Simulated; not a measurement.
# SmH3: what the fields show

The calculation's input:

```
crystal:
  lattice:
    - [0.0, 2.65887029, 2.65887029]
    - [2.65887029, 0.0, 2.65887029]
    - [2.65887029, 2.65887029, 0.0]
  atoms:
    - { symbol: Sm, position: [0.0, 0.0, 0.0], spin: 5.0 }
    - { symbol: H, position: [0.5, 0.5, 0.5] }
    - { symbol: H, position: [0.75, 0.75, 0.75] }
    - { symbol: H, position: [0.25, 0.25, 0.25] }
hamiltonian:
  xc: pbe
  pseudopotentials: { kind: paw }
magnetization:
  spin_polarized: true
kpoints:
  mp_grid: { grid: [9, 9, 9] }
scf:
  occupations: { method: fermi_dirac, width: 0.05 }
output:
  forces: true
  stress: true
  eigenvalues: true
  write_density: true
  write_potential: true
  elf: true
  volumetric_format: npy
```

Launched as:

```sh
dft run input.yaml --threads 2 --pin off --max-ram 5120MiB --backend cpu --events-out ev --progress --plain --runs-dir out
```

Below, planes, directions and counts refer to the conventional cell (a = 5.32 Å, b = 5.32 Å, c = 5.32 Å, α = 90.00°, β = 90.00°, γ = 90.00°).

Space group Fm-3m; a cell that goes back to a database of computed crystals (as listed there, or changed since), not necessarily the ambient phase; the SCF solution may not be the lowest one; no Hubbard U on the f states and no spin–orbit coupling; the program warned that an open shell was started evenly filled; spin-polarised.

Computed with Kohn-Sham DFT of a periodic cell, PBE, built-in PAW.

In a PAW calculation such maps are meaningful between the atoms, not at the nuclei.

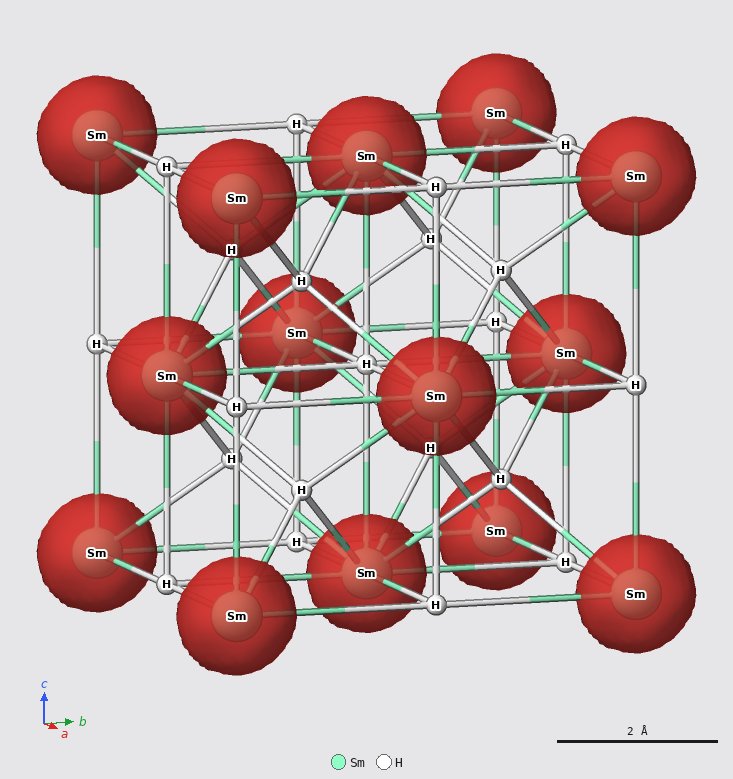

Figure 1. Isosurfaces of the magnetisation density (up minus down) at +0.6 (red) and −0.6 e/Å³ (blue), seen slightly off an axis. Sticks mark near contacts.

Q: Where is the spin, and how is it ordered?

A: The largest spin moments sit on Sm: +5.1 μB (×4) in one cell of 16 atoms, with smaller moments on H (up to −0.07 μB): parallel main moments, as the calculation's own cell holds one site of this kind. The cell of the calculation (4 atoms) carries 5.2 μB of net spin moment. Only one sign reaches the isovalue.

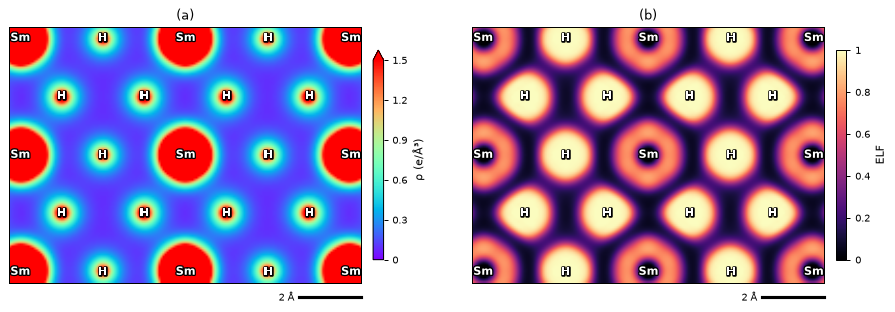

Figure 2. (a) valence charge density (pseudo); (b) ELF on the (011) plane of the conventional cell.

Q: Describe what can be read from this map.

A:
- The plane passes through Sm and H nuclei.
- Sm–H (2.30 Å): the density is about 0.4 e/Å³ at the midpoint; the ELF climbs to about 1 towards the hydrogen.
- Sm–H (2.66 Å): ρ at the midpoint is about 0.18 e/Å³; the ELF climbs to about 1 towards the hydrogen.
- Between the atoms the lowest density in this plane is 0.09 e/Å³.
- The features right at Sm lie inside the PAW spheres, where the map follows smoothed inner orbitals and isn't to be read closely.

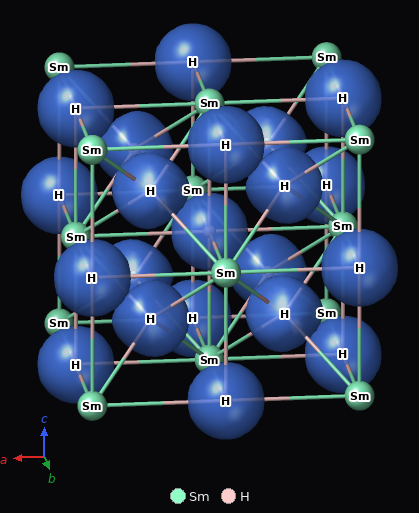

Figure 3. Isosurface of the electron localisation function at 0.75 (blue), seen at an oblique angle. Core shells and regions of very low density are left out. Sticks mark near contacts.

Q: What do the ELF domains correspond to?

A: The ELF exceeds this value in twelve regions around hydrogen nuclei, counted in one cell of 16 atoms. Any copies at cell faces, edges or corners count once.

Timing: the PBE single point behind this (4 atoms in its input) took 5.1 s of wall time on 2 threads of Arm Neoverse V2, with a peak memory of 0.32 GiB. The host was shared with other jobs. The program was a development build.
